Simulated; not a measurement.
The structure in question:

```xyz
6
Lattice="4.5887 0.0000 0.0000 -2.2943 3.9739 0.0000 0.0000 0.0000 23.4299" Properties=species:S:1:pos:R:3 pbc="T T T"
Te    0.0000    0.0000    7.5000
Cd    0.0000    2.6493    8.4367
Te    0.0000    2.6493   11.2466
Cd    2.2943    1.3246   12.1833
Te    2.2943    1.3246   14.9932
Cd    0.0000    0.0000   15.9299
```

Summarise the structure in words.

Its composition is CdTe. One cell contains 3 Cd, 3 Te, 6 atoms in all. Cd takes three kinds of site: 1b with four Te in a tetrahedral arrangement at 2.81 Å; 1c with four Te in a tetrahedral arrangement at 2.81 Å; 1a with three Te in a trigonal pyramidal arrangement at 2.81 Å. Te takes three kinds of site: 1a with three Cd in a trigonal pyramidal arrangement at 2.81 Å; 1b with four Cd in a tetrahedral arrangement at 2.81 Å; 1c with four Cd in a tetrahedral arrangement at 2.81 Å. The contacts within bonding distance build CdTe layers parallel to (001).

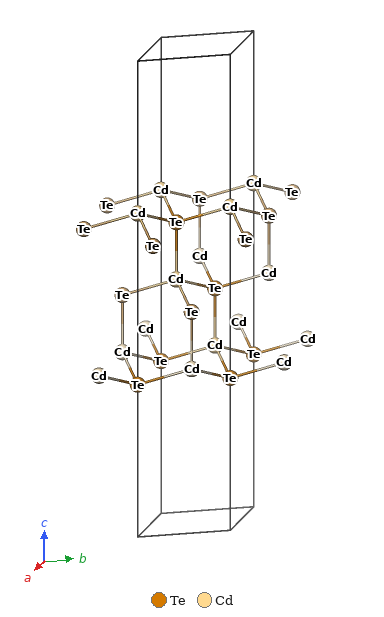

The structure above is drawn in ball-and-stick style and viewed slightly off an axis. The lines enclose the simulation cell; boundary atoms appear with their images. The bonded neighbours beyond the faces are included, in fainter colours.

It goes back to a structure based on an entry of the Crystallography Open Database, from which, or from its relaxed cell, a slab was cut. Earlier steps of the study may have refined or changed the cell and positions. It went into a calculation with the program.

At this level of theory the cell isn't at rest (forces up to 0.8 eV/Å), so its distances can differ from those at equilibrium, the more so the softer the solid.

A run of the PBEsol single point behind this (6 atoms in its input) took 8.5 s (wall time) on one thread of AMD EPYC 9R45 (Zen 5), with a peak memory of 0.67 GiB. Launch command: `dft run input.yaml --threads 1 --pin off --max-ram 2560MiB --backend cpu --events-out ev --progress --plain --runs-dir out`. The host was shared, so the time is rough. The program was a development build.
